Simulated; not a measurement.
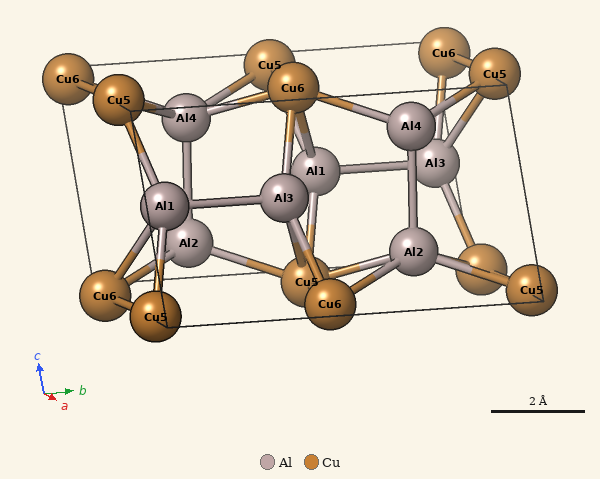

Fig. 1: The input geometry of run A (ball-and-stick view of the cell 2 times as large as that of the calculation, set on its symmetry axes, seen slightly off an axis; atoms are numbered from 1 in the order of the input).

# Al₂Cu: a failed or faulty run and its cure

System: Al₂Cu (6 atoms in the cell).
Method of run A: DFT, scan0x, plane waves, PAW, PAW set soft_1.

The structure derives from an entry of the Crystallography Open Database. Text and figures count atoms from 1; the logs count them from 0 in places.

### Input file, run A
```yaml
crystal:
  lattice:
    - [-3.0261521189, 3.0261521189, 2.4412820335]
    - [3.0261521189, -3.0261521189, 2.4412820335]
    - [3.0261521189, 3.0261521189, -2.4412820335]
  atoms:
    - { symbol: Al, position: [0.158722204, 0.658722204, 0.8174423316] }
    - { symbol: Al, position: [0.6753437686, 0.857901437, 0.5] }
    - { symbol: Al, position: [0.841277796, 0.341277796, 0.1825576684] }
    - { symbol: Al, position: [0.3246562314, 0.142098563, 0.5] }
    - { symbol: Cu, position: [0.7321566712, 0.7321544422, -0.0356888866] }
    - { symbol: Cu, position: [0.2678433288, 0.2678455578, 0.0356888866] }
basis:
  ecutwfc: 520.0
kpoints:
  mp_grid: { grid: [10, 10, 10] }
hamiltonian:
  xc: scan0x
  pseudopotentials: { kind: paw, paw: { folder: soft_1 } }
scf:
  occupations: { method: gaussian, width: 0.15 }
  max_iter: 50
output:
  forces: true
  eigenvalues: true
  stress: true
```

Command:
```bash
dft run input.yaml --threads 4 --pin off --max-ram 8192MiB --backend cpu --events-out ev --progress --plain --runs-dir out
```

Hardware: 4 threads of AMD EPYC (Zen 3), 24 GiB of memory available, shared host.

### Output (run A)
```
Error: YAML parse error: error: line 18 column 7: hamiltonian.xc: unknown variant `scan0x`, expected one of `lda`, `lda-pw`, `pw92`, `pbe`, `pbesol`, `rpbe`, `revpbe`, `blyp`, `pbe0`, `revpbe0`, `b3lyp`, `b3lyp5`, `hse06`, `wpbeh`, `hiss`, `lc_wpbe`, `cam_b3lyp`, `hf`, `r2scan`, `r2scanh`, `r2scan0`, `r2scan50`
  --> <input>:18:7
   |
16 |   mp_grid: { grid: [10, 10, 10] }
17 | hamiltonian:
18 |   xc: scan0x
   |       ^ hamiltonian.xc: unknown variant `scan0x`, expected one of `lda`, `lda-pw`, `pw92`, `pbe`, `pbesol`, `rpbe`, `revpbe`, `blyp`, `pbe0`, `revpbe0`, `b3lyp`, `b3lyp5`, `hse06`, `wpbeh`, `hiss`, `lc_wpbe`, `cam_b3lyp`, `hf`, `r2scan`, `r2scanh`, `r2scan0`, `r2scan50`
19 |   pseudopotentials: { kind: paw, paw: { folder: soft_1 } }
20 | scf:
   |
```

Q: What went wrong, and how is the input to be mended?

A: This input holds a deliberate fault: an unknown functional (`hamiltonian.xc`). The program refused the input: “YAML parse error: error: line 18 column 7: hamiltonian.xc: unknown variant `scan0x`, expected one of `lda`, `lda-pw`, `pw92`, `pbe`, `pbesol`, `rpbe`, `revpbe`, `blyp`, `pbe0`, `revpbe0`, `b3lyp`, `b3lyp5`, `hse06`, `wpbeh`, `hiss`, `lc_wpbe`, `cam_b3lyp`, `hf`, `r2scan`, `r2scanh`, `r2scan0`, `r2scan50` …”

A run of the same system that converges differs from this input as follows (lines with − go, lines with + come):
```diff
-  xc: scan0x
+  xc: pbe
-  max_iter: 50
```

### Output, shortened to warnings, some set-up lines, iterations and results (run B)
```
Warning: the atoms were moved onto the symmetric positions of the space group found under crystal.symmetry.tolerance 1.0e-5 (fractional; no operation is sought that the atoms, as they stand in a round, miss by more than twice it, and no atom is moved by as much as it), and the run uses the moved positions. Before a round's move an operation carried an atom to 1.91e-5 Å from where it should land, …
Basis set: ecut = 520 eV, 2401 PW (Γ), exchange–correlation on 80×80×80 points (8 copies of the dense FFT grid, shifted against one another)
Symmetry: 4 space group operations
k-points: 282 of 1000
Initial density: superposition of atomic densities (chi_scale 0.1, normalization cell, long waves kept (reshape's long-wave potential 0.00 eV rms))
[...]
SCF iter   1: F=—  HF=-15408.571440 eV  |F-HF|=—  |Δ(HF+E_count)|=         —  Δρ=3.56e-1  dr2=8.50e1  ethr=3.10e-3  ⟨swp⟩=7.8  Hψ=42640  notcnv=0
SCF iter   2: F=—  HF=-15402.698550 eV  |F-HF|=—  |Δ(HF+E_count)|=    5.87e0  Δρ=1.14e-1  dr2=1.11e1  ethr=3.10e-3  ⟨swp⟩=2.7  Hψ=19764  notcnv=0  defer=307
SCF iter   3: F=—  HF=-15401.600715 eV  |F-HF|=—  |Δ(HF+E_count)|=    1.10e0  Δρ=5.44e-2  dr2=2.91e0  ethr=3.10e-3  ⟨swp⟩=2.0  Hψ=12278  notcnv=0  defer=304
SCF iter   4: F=—  HF=-15401.306100 eV  |F-HF|=—  |Δ(HF+E_count)|=   2.95e-1  Δρ=1.62e-2  dr2=3.85e-1  ethr=3.10e-3  ⟨swp⟩=2.2  Hψ=12738  notcnv=0  defer=304
SCF iter   5: F=—  HF=-15401.253803 eV  |F-HF|=—  |Δ(HF+E_count)|=   5.23e-2  Δρ=1.71e-3  dr2=1.86e-3  ethr=7.70e-4  ⟨swp⟩=2.3  Hψ=15326  notcnv=0  defer=315
SCF iter   6: F=—  HF=-15401.256798 eV  |F-HF|=—  |Δ(HF+E_count)|=   3.00e-3  Δρ=6.84e-4  dr2=7.88e-4  ethr=3.72e-6  ⟨swp⟩=2.0  Hψ=15519  notcnv=0  defer=315
SCF iter   7: F=—  HF=-15401.256586 eV  |F-HF|=—  |Δ(HF+E_count)|=   2.12e-4  Δρ=1.50e-4  dr2=2.24e-5  ethr=1.58e-6  ⟨swp⟩=2.0  Hψ=13084  notcnv=0  defer=315
SCF iter   8: F=—  HF=-15401.256573 eV  |F-HF|=—  |Δ(HF+E_count)|=   1.37e-5  Δρ=2.27e-5  dr2=3.82e-7  ethr=4.48e-8  ⟨swp⟩=2.0  Hψ=15454  notcnv=0  defer=315
SCF iter   9: F=-15401.256576 eV  HF=-15401.256576 eV  |F-HF|=6.27e-9  |Δ(HF+E_count)|=   3.70e-6  Δρ=5.17e-6  dr2=1.68e-8  ethr=2.00e-10  ⟨swp⟩=10.0  Hψ=44440  notcnv=0
SCF 1 converged in 9 iterations: F = -15401.256576 eV  dr2 = 1.68e-8
SCF converged after 9 iterations
Free energy (F): -15401.256576 eV
Harris-Foulkes:  -15401.256576 eV  (|F-HF|=6.27e-9)
Internal energy: -15401.234893 eV  (E = F + TS)
E sigma→0 (E₀):  -15401.245735 eV
Entropy (-TS):   -0.021683 eV (-3.614 meV/atom)
Fermi energy:    10.207717 eV
--- Per-component energies (eV) ---
  E_band       = -936.672399
  E_kinetic    = 615.832989
  E_local      = -13317.637193  (includes V_loc(G=0)·N_el)
  E_nonlocal   = 1808.100721
  E_hartree    = 5869.406995
  E_xc         = -290.765590
  E_vxc        = -297.603210  (∫ρ·V_xc dr)
  E_paw        = -5500.341004  (= ΣΔE_a)
  E_vpaw       = -1484.192465  (= ΣTr[D̂ρ^β])
  E_aug_tail   = 0.000737  (compensation charges beyond the density's cutoff)
  E_ewald      = -4585.832549
  E_smearing   = -0.021683  (= −TS)
  E_closure    = 0.000000  (closes the sum)
  Σ components = -15401.256576   (vs F -15401.256576, Δ=0.00e0)
--- Forces (eV/Å), atoms counted from 1 ---
  atom   1  Al     0.01566251     0.01566251     0.00000000
  atom   2  Al     0.05372202    -0.05372202    -0.14804258
  atom   3  Al    -0.01566251    -0.01566251     0.00000000
  atom   4  Al    -0.05372202     0.05372202     0.14804258
  atom   5  Cu     0.48125622     0.48125622     0.00000000
  atom   6  Cu    -0.48125622    -0.48125622     0.00000000
  max |Σ_I F_I| component: 2.78e-17 eV/Å
--- Stress (GPa, compression-positive) ---
        0.596116       0.110340      -0.891605
        0.110340       0.596116       0.891605
       -0.891605       0.891605       0.235320
  P = ⅓ Tr σ = 0.4759 GPa (4.759 kbar)
```

### The two runs side by side

| quantity | run A | run B |
| --- | --- | --- |
| outcome | refused | converged |
| free energy per atom (eV) | – | −2566.8761 |
| gap on the mesh (eV) | – | 0.00 |
| pressure (GPa) | – | 0.48 |
| volume per atom (Å³) | – | 14.90 |
| largest force (eV/Å) | – | 0.681 |
| SCF iterations | – | 9 |
| irreducible k-points | – | 282 |
| plane waves at Γ | – | 2401 |

Notes on run B: Warnings of the run: the structure was made exactly symmetric.
